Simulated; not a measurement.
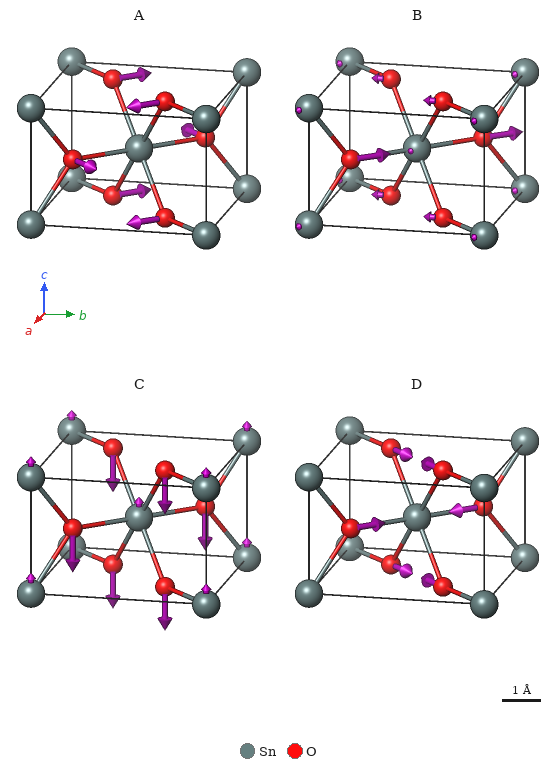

Four optical modes of a crystal of SnO₂ at the zone centre, in no order (one member of each degenerate set). The purple arrows are the displacements of the atoms (eigenvector over the root of the mass), of arbitrary overall length and sign. The picture is a ball-and-stick view of the cell of the calculation, seen slightly off an axis.

Level of theory: DFT PBE, scalar-relativistic, plane waves, PAW. Settings: plane-wave cutoff 420 eV; k-point mesh 6 × 6 × 8; occupations fixed; no spin polarisation.

Frequencies are those without the non-analytic (LO–TO) term.

Q: Rank the modes by frequency, softest first.

A: A (340 cm⁻¹), C (430 cm⁻¹), B (548 cm⁻¹), D (706 cm⁻¹). A, A₂g: The Sn atoms stay at rest; atoms of one kind move against one another, with no net shift of their sublattice; the O–Sn bond lengths don't change to first order, so for these it is a bending, tilting or sliding motion. C, A₂u: The O sublattice moves against the Sn sublattice, along c; it stretches short O–Sn bonds (2.09 Å); the kinetic energy is shared as O 79 %, Sn 21 %. B, E_u: It stretches the shortest O–Sn bonds (2.09 Å); the kinetic energy is shared as O 92 %, Sn 8 %. D, B₂g: The Sn atoms stay at rest; atoms of one kind move against one another, with no net shift of their sublattice; it stretches short O–Sn bonds (2.09 Å).

Cost: a run of the PBE phonon calculation behind this needed 12 min on 2 threads of Arm Neoverse V2, with a peak memory of 1.7 GiB. The command was `dft run input.yaml --threads 2 --pin off --max-ram 6144MiB --backend cpu --events-out ev --progress --plain --runs-dir out`. The host was shared, and the program was a development build.
